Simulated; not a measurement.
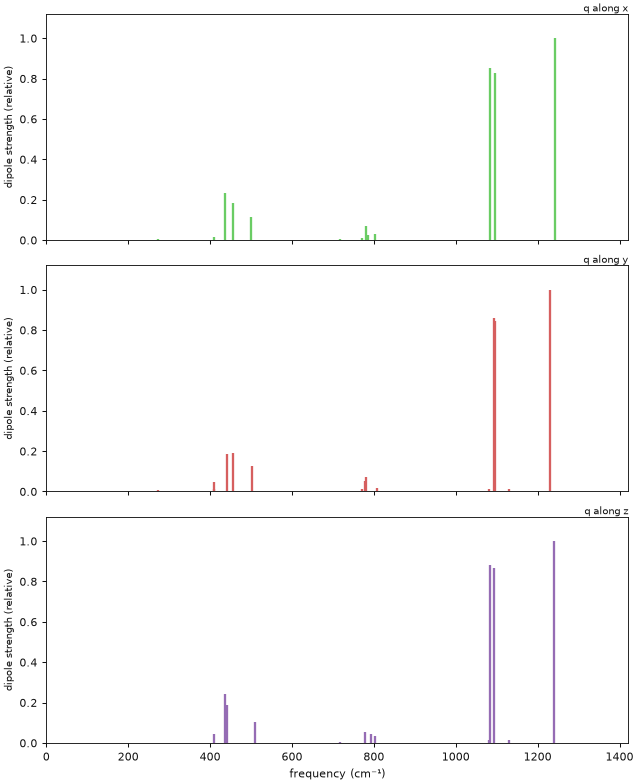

Plotted: polar optical modes, transverse and longitudinal, for each direction of approach to the zone centre for SiO₂, space group Ama2 (No. 40). Each panel is scaled to its strongest line.

Structure:
```yaml
crystal:
  lattice:
    - [8.25281, 0.00000, 0.00000]
    - [0.00000, 4.38122, 2.47873]
    - [0.00000, -4.38122, 2.47873]
  atoms:
    - { symbol: Si, position: [0.93736, 0.66900, 0.33996] }
    - { symbol: Si, position: [0.43736, 0.33996, 0.66900] }
    - { symbol: Si, position: [0.56264, 0.66900, 0.33996] }
    - { symbol: Si, position: [0.06264, 0.33996, 0.66900] }
    - { symbol: O, position: [0.00000, 0.60372, 0.60372] }
    - { symbol: O, position: [0.54309, 0.03208, 0.46430] }
    - { symbol: O, position: [0.25000, 0.26079, 0.57508] }
    - { symbol: O, position: [0.45691, 0.46430, 0.03208] }
    - { symbol: O, position: [0.75000, 0.57508, 0.26079] }
    - { symbol: O, position: [0.04309, 0.46430, 0.03208] }
    - { symbol: O, position: [0.50000, 0.60372, 0.60372] }
    - { symbol: O, position: [0.95691, 0.03208, 0.46430] }
```

Computed with an electronic-structure code: optical phonons of an insulator on the approach to the zone centre along x, y and z with the field of polar modes, imaginary frequencies are negative; plane waves with PAW datasets. Level: LDA, no spin polarisation.

wave cutoff 420 eV; k mesh 4×6×6; occupations fixed; pressure 0 GPa.

### Where do the polar lines stronger than 2 % of the strongest lie for each direction?

Along x the polar lines lie at 436.3, 455.7, 500.1, 781.3, 785.8, 803.5, 1083.6, 1096.5, 1242.4 cm⁻¹; along y the polar lines lie at 409.1, 440.6, 455.7, 503.4, 777.1, 781.3, 1093.5, 1096.5, 1231.2 cm⁻¹; along z the polar lines lie at 409.1, 436.3, 440.6, 508.8, 777.1, 794.0, 803.5, 1083.6, 1093.5, 1239.6 cm⁻¹.

The LDA phonon run behind this took 4.8 min of wall time on 4 threads of Intel Xeon Platinum 8259CL (Skylake/Cascade Lake), with a peak memory of 2.5 GiB. Launch command: `dft run input.yaml --threads 4 --pin off --max-ram 12288MiB --backend cpu --events-out ev --progress --plain --runs-dir out`. The host was shared, and the program was a development build.
